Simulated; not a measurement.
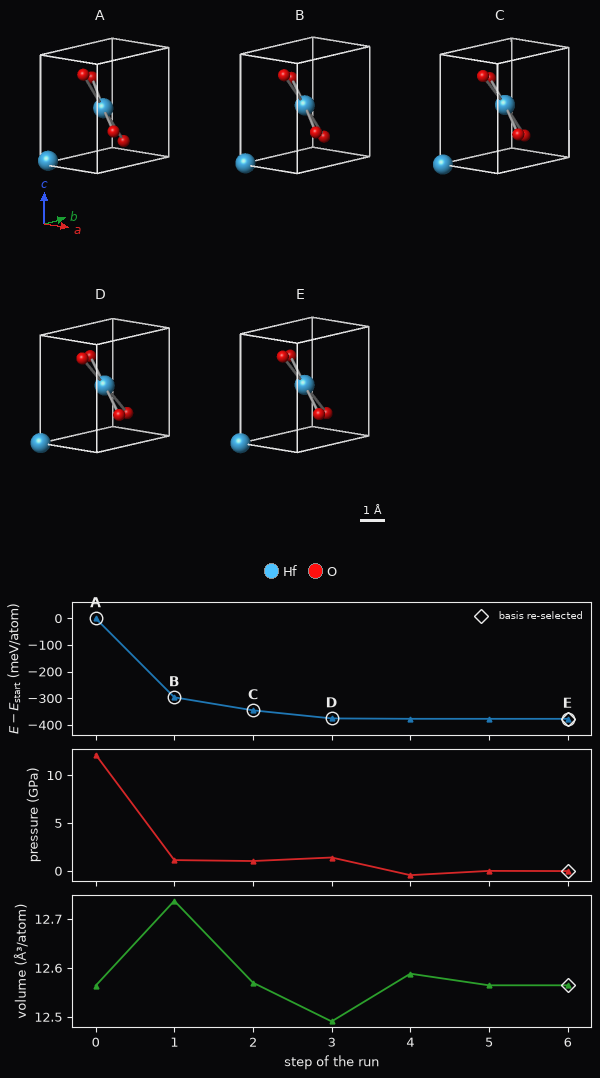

Frames of a relaxation of crystalline HfO2 (set up in P1), marked on the history of the run. A ball-and-stick model of the cell of the calculation, reduced to other axes, seen from a free direction. Lengths and directions refer to the drawn axes.

Case: all atoms moved at random, sigma 0.15 Å for each component; relaxed back.

Theory: DFT r2SCAN, scalar-relativistic, plane waves, PAW.

Input file:
```yaml
crystal:
  lattice:
    - [4.8382036325, 0.0, 0.0]
    - [0.0, 4.8382036325, 0.0]
    - [0.0, 0.0, 3.2203479183]
  atoms:
    - { symbol: Hf, position: [0.0520130369, 0.028657231, 0.0676760112] }
    - { symbol: Hf, position: [0.5110849241, 0.473716138, 0.4611865832] }
    - { symbol: O, position: [0.1982848757, 0.8318268231, 0.5045625155] }
    - { symbol: O, position: [0.268535009, 0.3396207701, -0.0512161915] }
    - { symbol: O, position: [0.6820593397, 0.6942587298, 0.0458681976] }
    - { symbol: O, position: [0.7880228146, 0.1319203079, 0.4719228841] }
basis:
  ecutwfc: 500
kpoints:
  mp_grid: { grid: [6, 6, 8] }
hamiltonian:
  xc: r2scan
scf:
  occupations: { method: gaussian, width: 0.05 }
output:
  forces: true
  stress: true
  eigenvalues: true
relax:
  adjacent_minimum: "off"
  f_tol: 0.01
  max_steps: 80
  cell: { stress_tol: 0.1 }
```

Command:
```bash
dft run input.yaml --threads 1 --pin off --max-ram 2560MiB --backend cpu --events-out ev --progress --plain --runs-dir out
```

Describe the path.

Hf1 moves most: 0.36 Å along [−3 −2 −1]. By element the largest moves are Hf 0.36 Å, O 0.33 Å. The cell stays as it was. Some distances before and after: Hf1–Hf2 3.343 → 3.781 Å, Hf1–O5 2.414 → 2.088 Å, Hf1–O6 2.358 → 2.091 Å, Hf1–O3 1.840 → 2.091 Å. Among the angles between lasting bonds that change: Hf1–O4–Hf2 113.3° → 129.6°, Hf1–O6–Hf2 121.2° → 129.6°, Hf1–O4–Hf2 136.5° → 129.6°. The space group (tolerance 0.01 Å) goes from P1 (No. 1) to P4_2/mnm (No. 136). After 5 accepted moves (6 points after the start) the energy has fallen by 377 meV per atom. Largest force component: 4.2 eV/Å at the start, 0.0011 eV/Å at the end. Pressure: 12.16 GPa at the start and −0.01 GPa at the end. The SCF was repeated once at an unchanged geometry on a basis and grid sized afresh for the cell, which shifted the energy by less than 0.05 meV per atom at most. Cost: 16 min on 1 thread of Arm Neoverse V1, on a shared host, peak memory 0.77 GiB. Energy changes below include the shifts from bases selected anew. From step 0 to 1: O6 moves most (0.20 Å), volume +1.4 %, energy −296 meV per atom. From step 1 to 2: O4 moves most (0.13 Å), volume −1.3 %, energy −48.9 meV per atom. From step 2 to 3: O6 moves most (0.14 Å), volume −0.6 %, energy −30.3 meV per atom. From step 3 to 6: O3 moves most (0.04 Å), volume +0.6 %, energy −1.5 meV per atom.

```csv
step,"E − E(0), meV/atom","largest force component, eV/Å","pressure, GPa","volume, Å³/atom",note
0,0.00,4.2204,12.16,12.564,
1,-296.32,1.8384,1.13,12.737,
2,-345.17,1.4327,1.04,12.570,
3,-375.50,0.0953,1.40,12.491,
4,-376.99,0.0057,-0.44,12.588,
5,-377.04,0.0012,0.01,12.565,
6,-377.05,0.0011,-0.01,12.565,"same geometry, new basis"
```
